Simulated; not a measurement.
A periodic structure is given below.

```cif
data_structure
_symmetry_space_group_name_H-M 'P 1'
_symmetry_Int_Tables_number 1
_cell_length_a 3.9311
_cell_length_b 3.9311
_cell_length_c 7.6030
_cell_angle_alpha 90.000
_cell_angle_beta 90.000
_cell_angle_gamma 90.000
_cell_volume 117.49
loop_
_atom_site_label
_atom_site_type_symbol
_atom_site_fract_x
_atom_site_fract_y
_atom_site_fract_z
_atom_site_occupancy
Al1 Al 0.00000 0.00000 0.50000 1
Al2 Al 0.55804 0.00000 0.24631 1
Al3 Al 0.50000 0.00000 0.77931 1
Cu1 Cu 0.00000 0.00000 0.00000 1
Al4 Al 0.50000 0.50000 0.50000 1
Al5 Al 0.05804 0.50000 0.24631 1
Al6 Al 0.00000 0.50000 0.77931 1
Cu2 Cu 0.50000 0.50000 0.00000 1
```

**What does this file describe?**

The solid is Al₃Cu. The lattice is base-centred monoclinic and the space group Cm (No. 8). One cell contains 6 Al, 2 Cu, 8 atoms in all. Within bonding distance, the neighbour counts come to Al 12 and Cu 12.

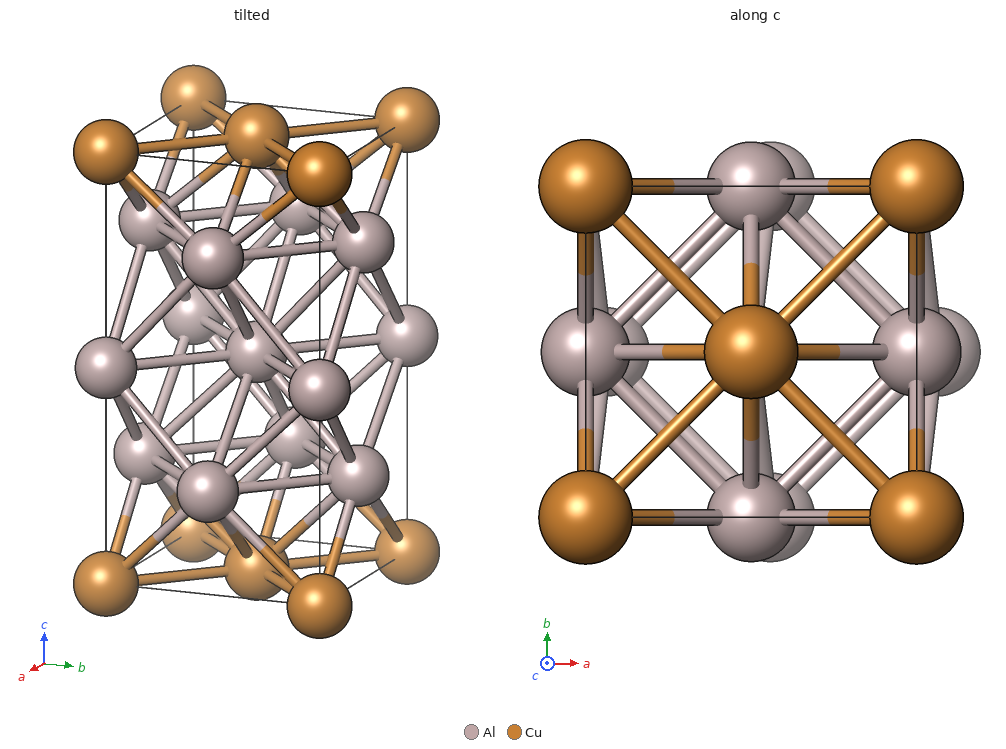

View slightly off an axis and along the c axis, drawn as a ball-and-stick model. The conventional unit cell is outlined; an atom on or near a face, edge or corner is repeated at each equivalent position.

The structure comes from a structure listed in the Materials Project. The cell was then strained or its atoms displaced on purpose. It went into a calculation with the program.

At this level of theory the run's own cell isn't at rest (force components up to 1.1 eV/Å), so its distances can differ from those at equilibrium, the more so the softer the solid.

Run time: the PBEsol single point behind this (4 atoms in its input) took 88 s on one thread of Arm Neoverse N1, with a peak memory of 0.77 GiB. The command was `dft run input.yaml --threads 1 --pin off --max-ram 2560MiB --backend cpu --events-out ev --progress --plain --runs-dir out`. The host was shared with other jobs. The program was a development build.
